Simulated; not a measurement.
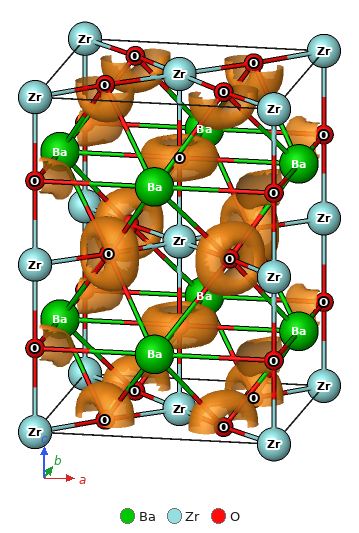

Figure. BaZrO3. Where the hole sits when 1 electron is taken from the 10-atom cell of the calculation (uniform compensating background, atoms fixed); the change of density for each carrier, counted positive where the carrier is: orange surfaces at +0.015, none at −0.015 1/Å³, in the conventional cell seen slightly off an axis (the regions close to the nuclei are left out). Cores are masked to 1.0 Å (Ba), 1.0 Å (Zr) and 0.6 Å (O).

Space group I4/mcm; the calculation finds a residual pressure of about −3 GPa at this fixed cell. The cell comes from a database of computed structures, not from a measurement.

The calculation used DFT PBEsol, scalar-relativistic, plane waves, PAW.

In a PAW calculation such maps are meaningful between the atoms, not at the nuclei.

> Describe the change of density.

Summed over atomic cells sized by the Bader volumes, the hole divides as O about 70 %, Ba about 20 % and Zr about 10 %; the most favoured element is O, which fills 55 % of the volume.
- Over the whole cell, outside the cores, it is densest at the edge of the masked core of O.
- The counter-flow of charge adds up to under 0.1 e for each carrier.
- These are shares of the net change, screening included; the states that take the carrier can be more concentrated.
- This is very heavy doping, far beyond the dilute limit.

Run times: 69 s (hole) and 71 s (base cell), on 2 threads of Arm Neoverse N1 (shared host).
